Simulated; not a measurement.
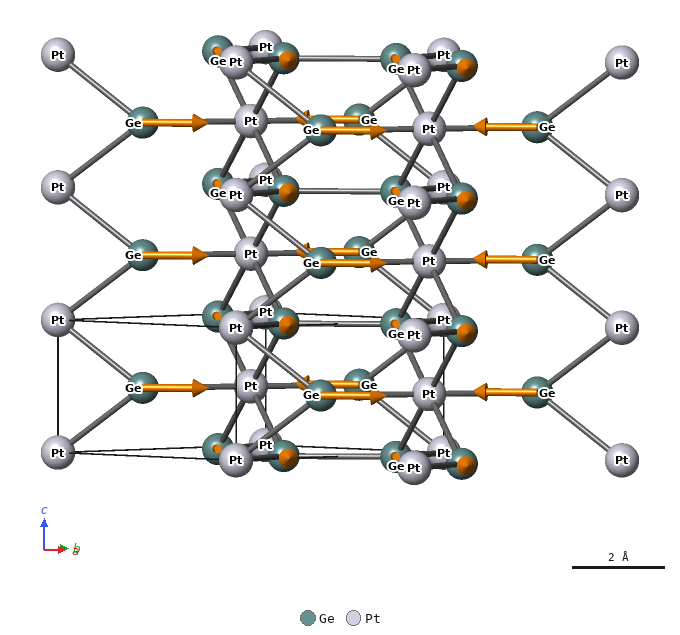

A relaxation of crystalline Ge2Pt (set up in Pnnm). The starting structure is drawn; orange arrows show the displacements, magnified 50 times.

Style: ball-and-stick. Shown: the cell of the calculation, repeated 2 × 1 × 3 with one cell outlined, from a free direction.

Case: the database's cell, atoms relaxed.

All numbers below come from DFT PBE, scalar-relativistic, plane waves, PAW. (plane-wave cutoff 420 eV; k-point mesh 6 × 6 × 12; occupations gaussian; smearing width 0.1 eV; no spin polarisation; atoms relaxed in a fixed cell; force threshold 0.01 eV/Å; at most 40 steps)

**Atoms of which element are displaced furthest, and by how much?**

Germanium: up to 0.030 Å, against 0.000 Å for platinum.

**What happened in the run?**

After 2 geometry steps the energy has fallen by 3.4 meV per atom. Largest force component: 0.31 eV/Å at the start, 0.00054 eV/Å at the end. The largest moves, 0.030 Å, are those of Ge atoms. Pt stays in place. The lattice vectors keep their values. Among the contacts that change: Ge–Pt 2.523 → 2.497 Å, Ge–Pt 2.522 → 2.545 Å, Ge–Ge 2.502 → 2.488 Å. The space group stays Pnnm (No. 58). The run took 110 s on 1 thread of Intel(R) Xeon(R) Processor @ 2.70GHz (shared host), peak memory 0.72 GiB.
